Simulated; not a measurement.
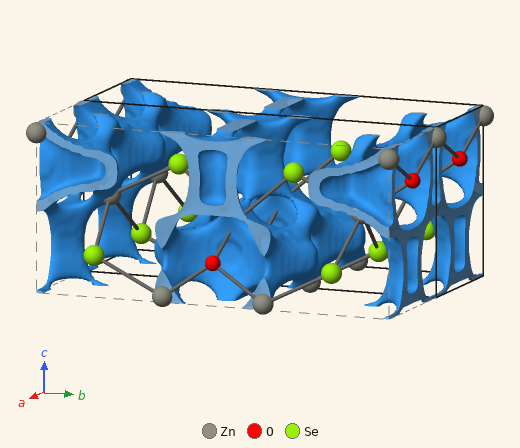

Bond-valence mismatch map for Zn2+ in Zn3Se2O (Imm2, No. 44): the blue surface encloses the points where |V − 2| < 0.3 v.u. (2×1×1 cells, view slightly off an axis). Pale faces close the region where the drawn box cuts it.

At each point the valence sum V of a Zn2+ ion is computed from the anions within 5 Å (s = exp((R0 − d)/b), R0 fitted to published crystal structures with b = 0.37 Å; R0: Zn2+–O 1.689 Å, Zn2+–Se 2.221 Å). The other Zn2+ ions are ignored. This is an empirical screen for pathways, not an energy calculation.

Origin of the cell: the end point of a relaxation with the program, DFT PBE, scalar-relativistic, plane waves, PAW.

```
CELL_PARAMETERS angstrom
3.80540 0.00000 0.00000
0.00000 11.49681 0.00000
0.00000 0.00000 5.24202
ATOMIC_POSITIONS crystal
Zn 0.50000 0.85736 0.53454
Zn 0.00000 0.00000 0.93991
Zn 0.50000 0.14264 0.53454
O 0.50000 0.00000 0.75123
Se 0.00000 0.16293 0.24489
Se 0.00000 0.83707 0.24489
Zn 0.00000 0.35736 0.03454
Zn 0.50000 0.50000 0.43991
Zn 0.00000 0.64264 0.03454
O 0.00000 0.50000 0.25123
Se 0.50000 0.66293 0.74489
Se 0.50000 0.33707 0.74489
```

Question: What pathways for Zn2+ does the map suggest at this level (counting the regions that come within 0.6 Å of a Zn site)?

Answer: The regions form a two-dimensional network in layers parallel to (010).

Question: At which mismatch do paths open?

Answer: Already below about 0.06 v.u. the regions form one-dimensional channels along [100]. From a mismatch of about 0.25 v.u. the regions form a two-dimensional network in layers parallel to (010). From a mismatch of about 1.25 v.u. the regions form a three-dimensional network. These are grid estimates, good to about 0.1 v.u.

Question: What is the valence sum at the Zn sites themselves?

Answer: Between 1.66 and 2.03 v.u., against the formal 2.

The PBE cell relaxation behind this (6 atoms in its input) needed 3 min of wall time on one thread (processor not recorded). The program was a development build.
